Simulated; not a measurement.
# Energy of AlGaN₂ along a strain of the cell

System: AlGaN₂ (Cm, 4 atoms in the cell).
Method: DFT LDA, scalar-relativistic, plane waves, PAW, no spin polarisation.

The 8 runs differ only in the geometry, by a strain of the cell at fixed fractional positions. Against run 5, the strain is εyy = η. The structure derives from a Materials Project entry.

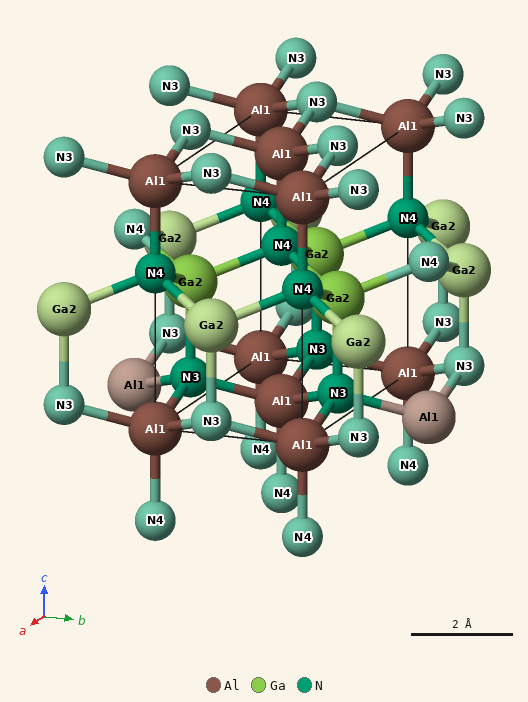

Figure 1. The structure of run 5 (ball-and-stick view of the cell 2 times as large as that of the calculation, set on its symmetry axes, seen slightly off an axis; neighbours outside the cell are drawn fainter; atoms are numbered from 1 in the order of the input).

### Input of run 5
```yaml
crystal:
  lattice:
    - [3.1452826441, 0.0, 0.0]
    - [-1.572641322, 2.7919920387, 0.0]
    - [0.0, 0.0, 5.09689373]
  atoms:
    - { symbol: Al, position: [0.0, 0.0, 0.99926377] }
    - { symbol: Ga, position: [0.6666666667, 0.3333333333, 0.49717421] }
    - { symbol: "N", position: [0.6666666667, 0.3333333333, 0.11180364] }
    - { symbol: "N", position: [0.0, 0.0, 0.62815839] }
basis:
  ecutwfc: 420
kpoints:
  mp_grid: { grid: [12, 12, 6] }
hamiltonian:
  xc: lda
scf:
  occupations: { method: gaussian, width: 0.05 }
output:
  forces: true
  stress: true
  eigenvalues: true
```

Command:
```bash
dft run input.yaml --threads 1 --pin off --max-ram 2560MiB --backend cpu --events-out ev --progress --plain --runs-dir out
```

Lattice vectors (Å) and fractional positions of run 5:
```
   3.145283    0.000000    0.000000
  -1.572641    2.791992    0.000000
   0.000000    0.000000    5.096894
Al  0.000000  0.000000  0.999264
Ga  0.666667  0.333333  0.497174
N   0.666667  0.333333  0.111804
N   0.000000  0.000000  0.628158
```

Run 2 differs from it as follows:
```diff
-    - [-1.572641322, 2.7919920387, 0.0]
+    - [-1.572641322, 2.5196025715, 0.0]
```

### Results, with one run withheld

```tsv
run	strain parameter η (%)	free energy per atom, from the lowest run given (meV)	pressure (GPa)	gap on the mesh (eV)
1	−12.1951	147.21	22.39	3.07
2	−9.7561	?	?	?
3	−7.3171	22.07	6.31	3.03
4	−4.8780	0.00	0.16	2.97
5	0.0000	16.17	−9.29	2.68
6	4.8780	91.85	−15.83	2.19
7	6.0976	117.70	−17.11	2.07
8	7.3171	145.80	−18.27	1.94
```

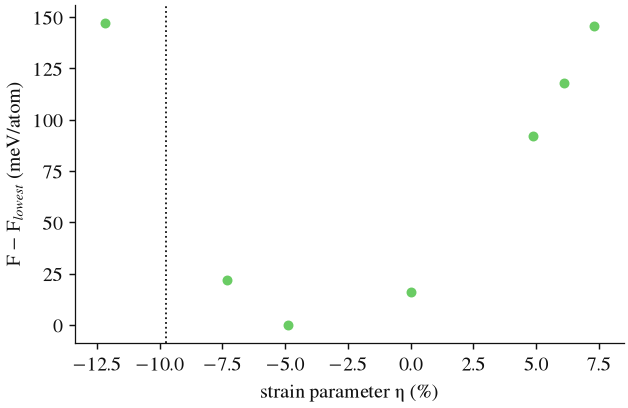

Figure 2. Free energy per atom of the runs given; the dotted line marks run 2.

Fit the runs given and predict run 2.

A cubic polynomial in the coordinate, fitted to the 7 runs given, misses them by at most 0.57 meV per atom. With x = η + 0.8711, it reads F = 7.6286 + 8.1005 x + 1.374 x² − 0.037858 x³ (meV per atom). At run 2 it gives 70.68 meV per atom, and the run itself gives 69.54. The fit has its minimum at η = −3.5273 %. The gap on the mesh goes, without turning, from 3.07 eV in run 1 to 1.94 eV in run 8; run 2 has 3.06 eV. These are gaps of this functional on this mesh, which can miss the band edges; they aren't the measured gap.

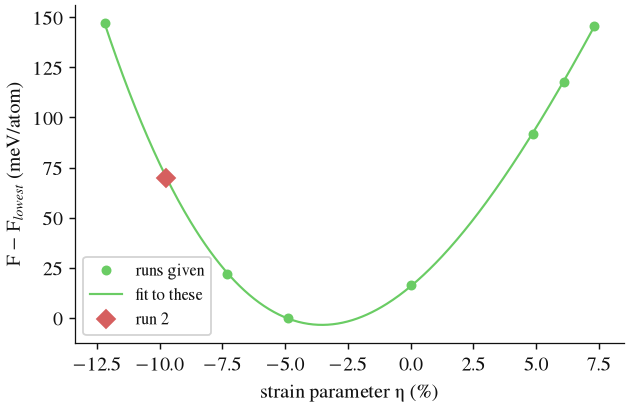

Figure 3. The fit and the withheld run.

### Output, shortened to warnings, some set-up lines, iterations and results (run 2)
```
Basis set: ecut = 420 eV, 769 PW (Γ)
Symmetry: 2 space group operations
k-points: 242 of 864 (time reversal used)
Initial density: superposition of atomic densities (neutral atoms: chi_scale 0, normalization atom), corrected by the library's trained network
[...]
SCF iter   1: F=—  HF=-4971.640929 eV  |F-HF|=—  |Δ(HF+E_count)|=         —  Δρ=1.20e-2  dr2=5.98e-2  ethr=1.77e-3  ⟨swp⟩=5.4  Hψ=21226  notcnv=0
SCF iter   2: F=—  HF=-4971.623249 eV  |F-HF|=—  |Δ(HF+E_count)|=   1.77e-2  Δρ=3.23e-3  dr2=3.20e-3  ethr=2.30e-4  ⟨swp⟩=2.8  Hψ=8302  notcnv=0
SCF iter   3: F=—  HF=-4971.622113 eV  |F-HF|=—  |Δ(HF+E_count)|=   1.14e-3  Δρ=1.14e-3  dr2=2.27e-4  ethr=1.23e-5  ⟨swp⟩=2.4  Hψ=5946  notcnv=0
SCF iter   4: F=—  HF=-4971.622045 eV  |F-HF|=—  |Δ(HF+E_count)|=   6.79e-5  Δρ=2.00e-4  dr2=1.98e-5  ethr=8.72e-7  ⟨swp⟩=2.0  Hψ=7115  notcnv=0
SCF iter   5: F=—  HF=-4971.622030 eV  |F-HF|=—  |Δ(HF+E_count)|=   1.50e-5  Δρ=5.93e-5  dr2=6.54e-7  ethr=7.61e-8  ⟨swp⟩=2.0  Hψ=7254  notcnv=0
SCF iter   6: F=-4971.622030 eV  HF=-4971.622030 eV  |F-HF|=3.87e-8  |Δ(HF+E_count)|=   5.18e-8  Δρ=7.61e-6  dr2=2.97e-8  ethr=3.85e-10  ⟨swp⟩=5.2  Hψ=19618  notcnv=0
SCF 1 converged in 6 iterations: F = -4971.622030 eV  dr2 = 2.97e-8
SCF converged after 6 iterations
Free energy (F): -4971.622030 eV
Harris-Foulkes:  -4971.622030 eV  (|F-HF|=3.87e-8)
Internal energy: -4971.622030 eV  (E = F + TS)
E sigma→0 (E₀):  -4971.622030 eV
Fermi energy:    11.082765 eV
--- Per-component energies (eV) ---
  E_band       = 16.712031
  E_kinetic    = 412.670233
  E_local      = -2525.915636  (includes V_loc(G=0)·N_el)
  E_nonlocal   = 536.405265
  E_hartree    = 1151.886851
  E_xc         = -230.730379
  E_vxc        = -244.688349  (∫ρ·V_xc dr)
  E_paw        = -2597.444726  (= ΣΔE_a)
  E_vpaw       = -465.528631  (= ΣTr[D̂ρ^β])
  E_aug_tail   = 0.000074  (compensation charges beyond the density's cutoff)
  E_ewald      = -1720.437996
  E_core_change = 1.944285  (= ΣΔE_core)
  E_smearing   = -0.000000  (= −TS)
  E_closure    = -0.000000  (closes the sum)
  Σ components = -4971.622030   (vs F -4971.622030, Δ=0.00e0)
--- Forces (eV/Å), atoms counted from 1 ---
  atom   1  Al     0.00000000     1.11790538    -0.51306575
  atom   2  Ga    -0.00000000    -1.14774873    -0.65959110
  atom   3  N     -0.00000000    -1.21985786     0.67277280
  atom   4  N      0.00000000     1.24972177     0.49980460
  max |Σ_I F_I| component: 7.94e-5 eV/Å
--- Stress (GPa, compression-positive) ---
        4.276704       0.000000       0.000000
        0.000000      36.221062       0.369162
        0.000000       0.369159       0.439963
  P = ⅓ Tr σ = 13.6459 GPa (136.459 kbar)
```

Time and hardware: 8 timed runs behind this (LDA single point; inputs of 4 atoms) took 11 to 16 s of wall time each (median 13 s), on one thread of Intel Xeon Platinum 8488C (Sapphire Rapids). The hosts were shared, so the times are rough. The program was a development build.
